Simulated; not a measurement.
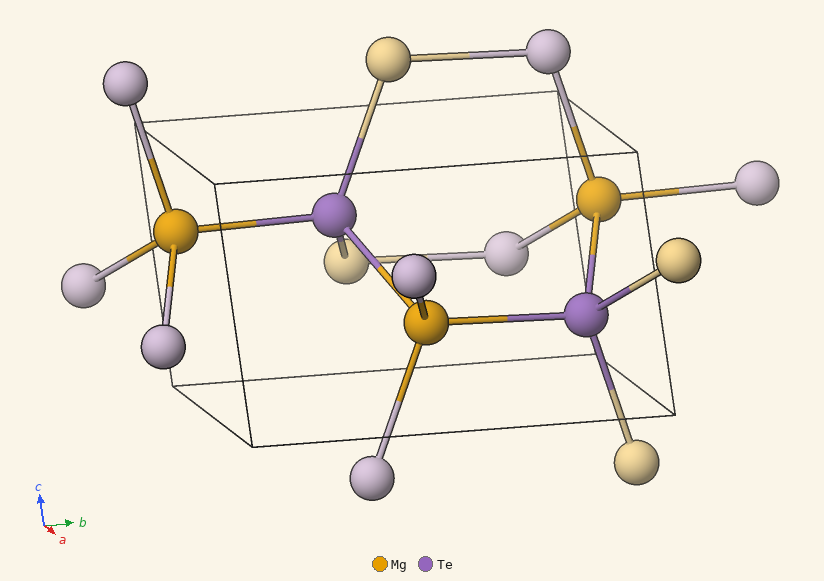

Structure drawing (ball-and-stick), viewed slightly off an axis. The conventional unit cell is drawn as a box. Bonds that leave the box are completed with the atoms at their other ends, in fainter colours.

MgTe, space group P2_1 (No. 4), a = 4.470 Å, b = 7.456 Å, c = 4.579 Å, α = 90.00°, β = 117.64°, γ = 90.00°. The structure was taken from a structure based on an entry of the Crystallography Open Database. The cell was then strained or its atoms displaced on purpose. The program was used for an electronic-structure calculation on it.

This one geometry was computed with an electronic-structure code (DFT, plane waves, PAW) at three levels of theory: r2SCAN, HSE06 and PBE. It was relaxed with r2SCAN and then strained.

> How does the band gap change with the level of theory?

PBE: a gap of 2.33 eV, direct; r2SCAN: a gap of 3.03 eV, direct; HSE06: a gap of 3.18 eV, direct.

> Collect the results in a table.

| level | cutoff (eV) | k-mesh of the run's cell | gap (eV) | pressure (GPa) |
| --- | --- | --- | --- | --- |
| r2SCAN | 500 | 6×6×4 | 3.03 | 0.0 |
| HSE06 | 420 | 6×6×2 | 3.18 | -0.1 |
| PBE | 420 | 6×6×4 | 2.33 | 0.7 |

Gaps are taken on the k-mesh, the band path or extra points of each run.

Wall-clock times with 4 atoms in the input: PBE single point, 7.8 s; r2SCAN single point, 13 s; HSE06 single point, 2 min. They ran on 4 threads of Arm Neoverse V1. Each time covers all that its run computed. The hosts were shared, so the times are rough. The program was a development build.
